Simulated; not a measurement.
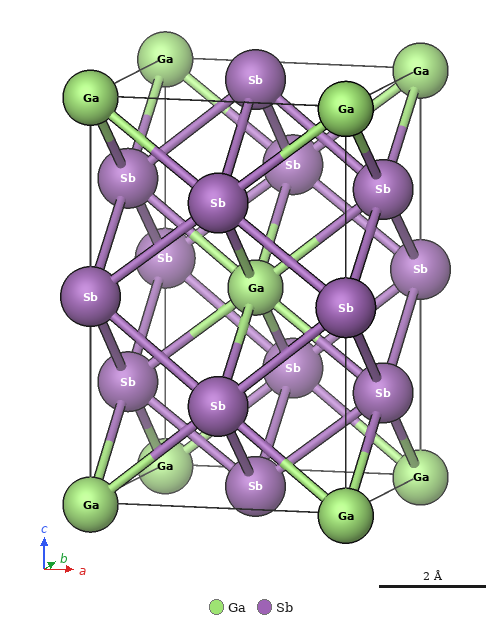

The figure gives a ball-and-stick picture of the atoms, viewed slightly off an axis. Thin lines show the conventional unit cell, with boundary atoms drawn in all their periodic places.

GaSb3, space group I4mm (No. 107), a = 5.06 Å, b = 5.06 Å, c = 7.83 Å, α = 90.00°, β = 90.00°, γ = 90.00°.

Level of theory and settings: unnamed code, DFT PBE, scalar-relativistic, plane waves, PAW, plane-wave cutoff 420 eV, k-points about 0.15 Å⁻¹ apart, Gaussian smearing of 0.1 eV, no spin polarisation.

> Does it come out as a metal, or with a gap?

No gap: in this calculation bands cross the Fermi level.

> How far is the cell from zero pressure?

The computed pressure is 1.6 GPa (compressed: it would expand). The stress isn't hydrostatic: its largest component is 2.3 GPa in size.

The initial geometry was a structure listed in the Materials Project. The cell was then strained or its atoms displaced on purpose. It went into a calculation with the program.

Run time: the PBE single point behind this (4 atoms in its input) took 31 s of wall time on one thread (processor not recorded). The command was `dft run input.yaml --threads 1 --pin off --max-ram 1331MiB --backend cpu --events-out ev --progress --plain --runs-dir out`. The program was a development build.
